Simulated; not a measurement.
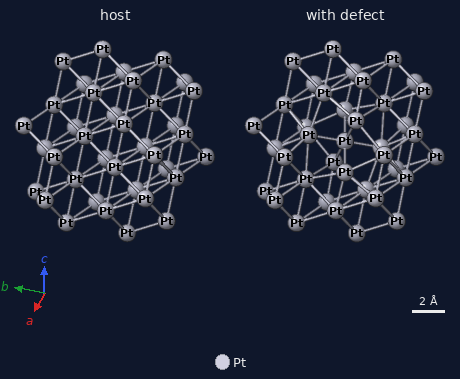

Left: perfect Pt. Right: the same region with one point defect, after relaxing the atoms in a supercell of 27 sites. A ball-and-stick model of the atoms within 6.0 Å of one point, in a slice 5.0 Å thick across the line of sight, seen from a free direction.

Computed with DFT PBE, scalar-relativistic, plane waves, PAW. Set-up: plane-wave cutoff 420 eV; k-point mesh 4 × 4 × 4; occupations gaussian; smearing width 0.1 eV; no spin polarisation. The cell is small and the k-mesh coarse, so the numbers are rough. The axes drawn are those of the host's conventional cell.

Q: What kind of defect was made?

A: An extra platinum atom is put between the host's atoms (an interstitial).

The charge state of the cell is 0.

Q: What does the relaxation do around it?

A: The Pt atom starts at a place that has, in the undisturbed host, about 6 Pt at 1.99 Å around it and ends with 6 Pt at 2.37 to 2.38 Å. Of the host's atoms, a platinum atom moves furthest from its site, by 0.39 Å. The Pt atom itself moves about 0.10 Å from where it was put, the exact value depending on how a shift of the host is counted.

Wall-clock times, where recorded: PBE single point (27 atoms), 24 s; PBE relaxation (28 atoms), 15 min. They ran on 4 threads of Intel Xeon at 2.7 GHz. Launch command: `dft run input.yaml --threads 4 --pin off --max-ram 8192MiB --backend cpu --events-out ev --progress --plain --runs-dir out`. This isn't a like-for-like benchmark. The machines were shared, and the program was a development build.
